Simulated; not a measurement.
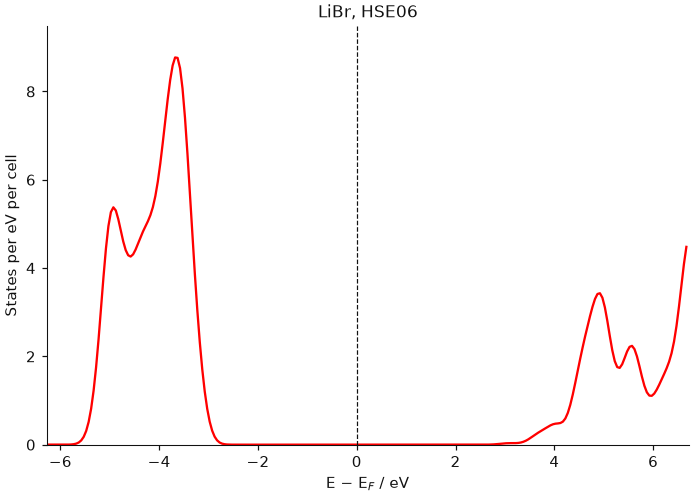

Density of states. Energies are counted from the Fermi level, put mid-gap where there is a gap. The curve is built from the levels of the k mesh with Gaussians 0.4 eV wide, which also blur the band edges.

Calculation on LiBr, space group P6_3mc (No. 186), 4 atoms in the cell; a = 4.16 Å, b = 4.16 Å, c = 6.69 Å, α = 90.00°, β = 90.00°, γ = 120.00°.

Method: DFT, HSE06, plane waves, PAW, no spin polarisation, 6×6×4 k mesh, 420 eV cutoff.

Metal or insulator, going by the density of states?

Answer. There is a gap; over the k points computed it is 6.15 eV (direct among those points).

Where is the tallest peak of the filled states in the window?

Answer. Within the window shown, the tallest peak of the filled states lies 0.6 eV under the valence-band top, at about 8.8 states per eV and cell.

How wide is the upper valence band?

Answer. The upper group of valence states starts about 2.3 eV under the valence-band top (which lies at −3.1 eV on this axis), with a gap beneath it; it holds about 12 electrons a cell.

The HSE06 single point behind this (4 atoms in its input) took 2.7 min of wall time on 2 threads of Arm Neoverse N1. The command was `dft run input.yaml --threads 2 --pin off --max-ram 2211MiB --backend cpu --events-out ev --progress --plain --runs-dir out`. The host was shared, and the program was a development build.
